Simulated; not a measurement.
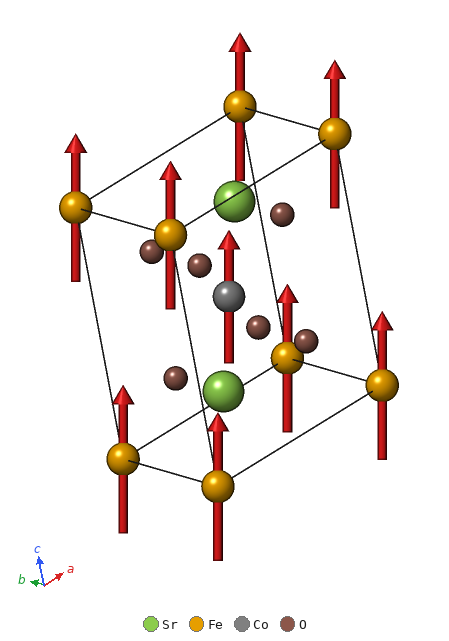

View slightly off an axis, drawn as a spheres-only model. The lines enclose the simulation cell; boundary atoms appear with their images. Arrows are the site magnetic moments above 0.25 μB (those induced on non-metal atoms are left out); longer means larger, and red and blue are up and down (without spin-orbit coupling the axis itself is arbitrary).

This is the state reached for Sr₂FeCoO₆. Computational set-up: DFT PBE, scalar-relativistic, plane waves, PAW, plane waves up to 420 eV, Brillouin-zone sampling on an 8×8×8 mesh, Gaussian smearing of 0.1 eV, collinear spins.

**Describe the spin arrangement.**

Ferromagnetic (within this cell). Site moments: 1 Fe +2.6 μB and 1 Co +1.9 μB. The net spin moment of the whole cell is 5.9 μB, including what lies between the atoms and on sites without an arrow.

The structure comes from a structure listed in the Materials Project. The structure drawn was relaxed with the program, DFT PBE, scalar-relativistic, plane waves, PAW.

The PBE cell relaxation behind this (10 atoms in its input) took 67 s on one thread of Intel Xeon 6975P-C (Granite Rapids), with a peak memory of 0.7 GiB. Launch command: `dft run input.yaml --threads 1 --pin off --max-ram 2560MiB --backend cpu --events-out ev --progress --plain --runs-dir out`. The host was shared, and the program was a development build.
